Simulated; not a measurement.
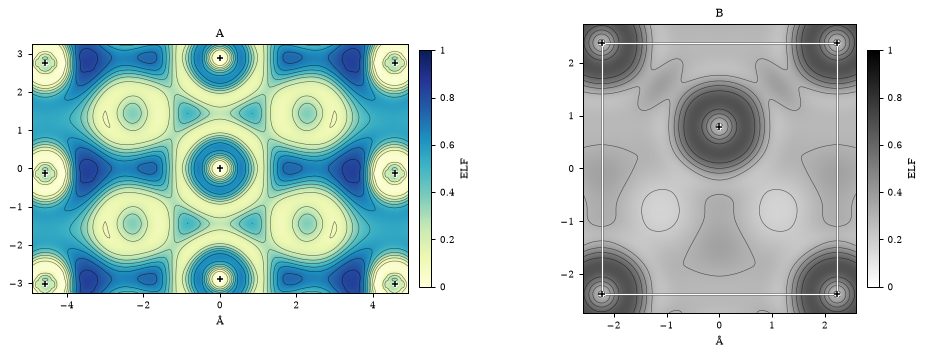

The electron localisation function of 2 systems, each on a plane through atoms (crosses mark nuclei in the plane).

Level of theory: DFT PBEsol, scalar-relativistic, plane waves, PAW.

System 1: Ti$_{3}$Al, the (011̄) plane of the conventional cell. Space group Amm2; a structure from a database of computed crystals, not necessarily the ambient phase; changed on purpose from its base cell (all Al atoms moved -0.150 Å, as atom 4 along Cartesian [0 1 0]); not relaxed (largest force 0.4 eV/Å); computed without spin polarisation.

```
CELL_PARAMETERS angstrom
0.00000 0.00000 9.13935
2.89578 0.00000 0.00000
0.00000 5.01564 0.00000
ATOMIC_POSITIONS crystal
Ti 0.00000 0.50000 0.16667
Ti 0.00000 0.00000 0.66667
Ti 0.75118 0.00000 0.33333
Ti 0.75118 0.50000 0.83333
Ti 0.24882 0.00000 0.33333
Ti 0.24882 0.50000 0.83333
Al 0.50000 0.50000 0.13676
Al 0.50000 0.00000 0.63676
```

System 2: Ir, the (110) plane of the conventional cell. Space group P6₃/mmc; a cell that goes back to a database of computed crystals (as listed there, or changed since), not necessarily the ambient phase; computed pressure about −12 GPa in this cell; computed without spin polarisation.

```xyz
2
Lattice="2.7514 0.0000 0.0000 -1.3757 2.3828 0.0000 0.0000 0.0000 4.4623" Properties=species:S:1:pos:R:3 pbc="T T T"
Ir    1.3757    0.7942    3.3467
Ir    0.0000    1.5885    1.1156
```

Which map belongs to which system?

Answer. Panel A is system 1, Ti$_{3}$Al: the plane holds Ti and Al. Al–Al (2.90 Å): the ELF peaks at about 0.60 between the atoms. Panel B is system 2, Ir: the plane holds Ir. Ir–Ir (2.74 Å): the ELF is about 0.40 at the midpoint.

Run times: of two timed runs behind this (PBEsol single point; inputs of 2 to 4 atoms), the shorter took 6.3 s of wall time and the longer 36 s, on one thread of AMD EPYC 7R13 (Zen 3) or Intel Xeon Platinum 8488C (Sapphire Rapids). Launch command: `dft run input.yaml --threads 1 --pin off --max-ram 2560MiB --backend cpu --events-out ev --progress --plain --runs-dir out`. The hosts were shared, and the program was a development build.
